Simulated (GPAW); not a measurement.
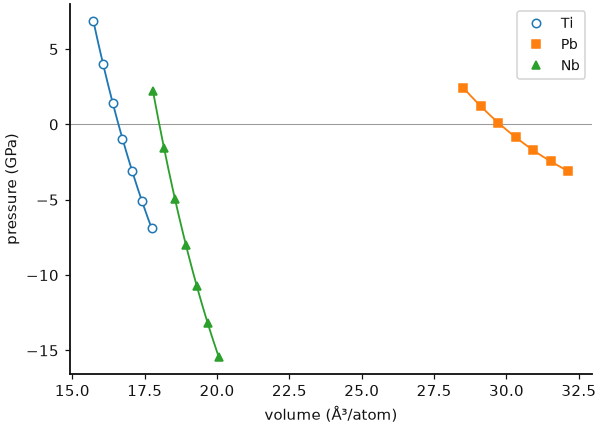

The figure shows the pressure against volume, with one curve for each element, for Nb, Pb and Ti (all in space group Fm-3m (No. 225)).

Calculation (GPAW 26.7.0): PAW DFT in plane waves, on a grid or in atomic orbitals, no spin polarisation; energies at scaled volumes of the given cell, shape and fractions fixed, counted from the fit's minimum, third-order Birch-Murnaghan fit. Level: PBEsol.

| setting | value |
| --- | --- |
| occupations | Fermi–Dirac |
| smearing width | 0.05 eV |
| potentials | PAW data sets made by gpaw setup for the functional |
| wave cutoff | 600 eV |

Settings that differ: Ti: k mesh 11×11×11; Pb: k mesh 9×9×9; Nb: k mesh 11×11×11.

**Order the curves by fitted equilibrium volume, smallest first.**

Ti 16.727, Nb 18.009, Pb 29.783 Å³/atom.

**Order the curves by fitted bulk modulus, smallest first.**

Pb 50.1, Ti 114.1, Nb 177.4 GPa.

Keep in mind: spin-orbit coupling left out, heavy elements (Pb).

The computed values:

Ti:
```json
{"volume (Å³/atom)": "15.73", "pressure (GPa)": "6.85"}
{"volume (Å³/atom)": "16.06", "pressure (GPa)": "4.00"}
{"volume (Å³/atom)": "16.40", "pressure (GPa)": "1.41"}
{"volume (Å³/atom)": "16.73", "pressure (GPa)": "-0.95"}
{"volume (Å³/atom)": "17.07", "pressure (GPa)": "-3.10"}
{"volume (Å³/atom)": "17.40", "pressure (GPa)": "-5.07"}
{"volume (Å³/atom)": "17.73", "pressure (GPa)": "-6.87"}
```

Pb:
```json
{"volume (Å³/atom)": "28.50", "pressure (GPa)": "2.44"}
{"volume (Å³/atom)": "29.11", "pressure (GPa)": "1.21"}
{"volume (Å³/atom)": "29.72", "pressure (GPa)": "0.11"}
{"volume (Å³/atom)": "30.32", "pressure (GPa)": "-0.86"}
{"volume (Å³/atom)": "30.93", "pressure (GPa)": "-1.72"}
{"volume (Å³/atom)": "31.54", "pressure (GPa)": "-2.46"}
{"volume (Å³/atom)": "32.14", "pressure (GPa)": "-3.12"}
```

Nb:
```json
{"volume (Å³/atom)": "17.79", "pressure (GPa)": "2.19"}
{"volume (Å³/atom)": "18.16", "pressure (GPa)": "-1.55"}
{"volume (Å³/atom)": "18.54", "pressure (GPa)": "-4.94"}
{"volume (Å³/atom)": "18.92", "pressure (GPa)": "-7.99"}
{"volume (Å³/atom)": "19.30", "pressure (GPa)": "-10.74"}
{"volume (Å³/atom)": "19.68", "pressure (GPa)": "-13.21"}
{"volume (Å³/atom)": "20.06", "pressure (GPa)": "-15.43"}
```

Run times: 3 timed runs behind this (PBEsol equation of state) took 31 s to 2.1 min of wall time each, on one thread of various AMD EPYC, Arm Neoverse and Intel Xeon processors. The hosts were shared, so the times are rough.
